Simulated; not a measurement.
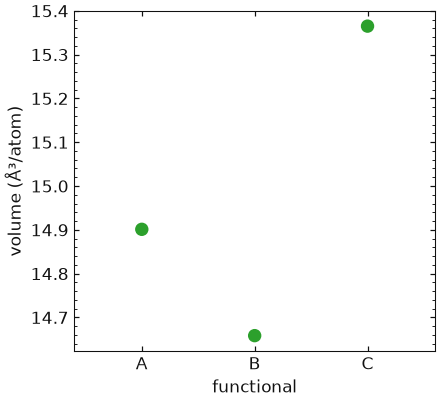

Plotted: volume by functional for ZrPRu, space group P-62m (No. 189). The labels are replaced by letters. In alphabetical order the cases are: LDA; PBE; PBE+D3(BJ).

The given structure:
```xyz
9
Lattice="6.4544 0.0000 0.0000 -3.2272 5.5897 0.0000 0.0000 0.0000 3.8010" Properties=species:S:1:pos:R:3 pbc="T T T"
Zr    1.3423    2.3249    0.0000
Zr    3.7698    0.0000    0.0000
Zr   -1.8849    3.2648    0.0000
P     3.2272    1.8632    1.9005
P     0.0000    3.7264    1.9005
P     0.0000    0.0000    0.0000
Ru    2.4385    4.2236    1.9005
Ru    1.5774    0.0000    1.9005
Ru   -0.7887    1.3661    1.9005
```

Calculation: volume and cell lengths of one structure relaxed by several density functionals; plane waves with PAW datasets, Γ-centred k mesh. All runs: no spin polarisation.

- occupations: Gaussian
- smearing width: 0.1 eV

The space group named is that of the starting cell.

### Which letter stands for which functional?

A: PBE+D3(BJ) (14.9 Å³/atom); B: LDA (14.7 Å³/atom); C: PBE (15.4 Å³/atom).

Wall-clock times with 9 atoms in the input, where recorded: PBE cell relaxation, 1.8 min on 2 threads of Arm Neoverse V2; PBE+D3(BJ) cell relaxation, 1.9 min on 2 threads of Arm Neoverse V1; LDA cell relaxation, 2.3 min on 2 threads of Arm Neoverse V1. This isn't a like-for-like benchmark. The hosts were shared, and the program was a development build.
